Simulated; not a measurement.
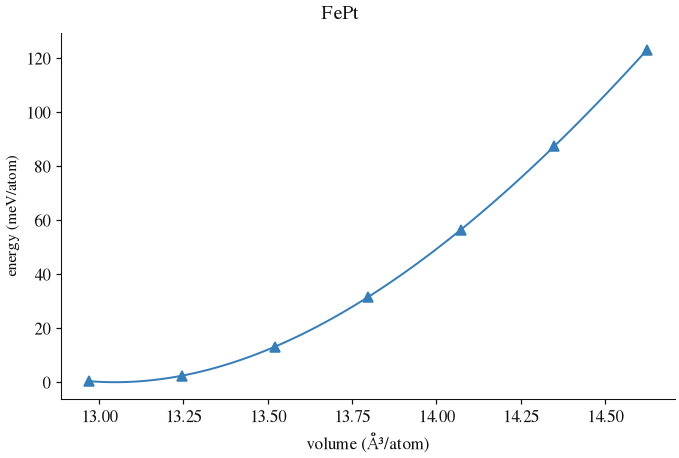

The figure shows the energy against volume for FePt, space group P4/mmm (No. 123).

Structure:
```
Pt Fe
1.0
     2.72350    0.00000    0.00000
     0.00000    2.72350    0.00000
     0.00000    0.00000    3.72000
Pt Fe
1 1
Direct
  0.50000 0.50000 0.50000
  0.00000 0.00000 0.00000
```

Computed with an electronic-structure code: all-electron LAPW DFT, collinear spins; energies at scaled volumes of the given cell, shape and fractions fixed, counted from the fit's minimum, third-order Birch-Murnaghan fit. Level: LDA, collinear spin.

```
         setting                                   value
          k mesh                                 10×10×7
     occupations                             Fermi–Dirac
  smearing width                                 0.05 eV
      potentials  all electron LAPW, scalar relativistic
program settings               basis error eV/atom 0.001
```

This calculation gives: equilibrium volume 13.05 Å³/atom and bulk modulus 264 GPa.

Now the level changes from LDA to r2SCAN. How do these quantities change?

The equilibrium volume rises from 13.05 to 13.94 Å³/atom (+6.8 %) and the bulk modulus falls from 264 to 220 GPa (−17 %).

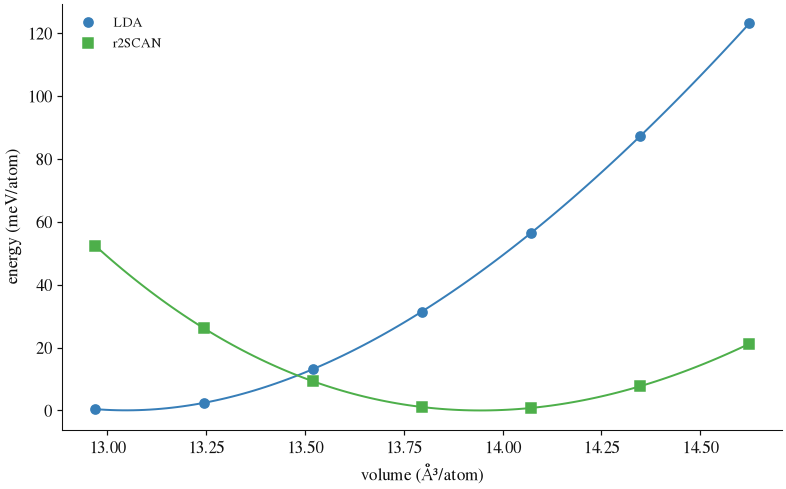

The two results together.

For both, limits of the calculation: spin-orbit coupling left out, heavy elements; shape and atomic fractions are frozen while scaling, which makes layered, chain and framework solids too stiff.

V0 and the bulk modulus come from third-order Birch–Murnaghan fits.

Wall-clock times with 2 atoms in the input: LDA equation of state, 4.3 min; r2SCAN equation of state, 9 min. They ran on 2 threads of Arm Neoverse V2. Each time covers all that its run computed. The hosts were shared with other jobs. The program was a development build.
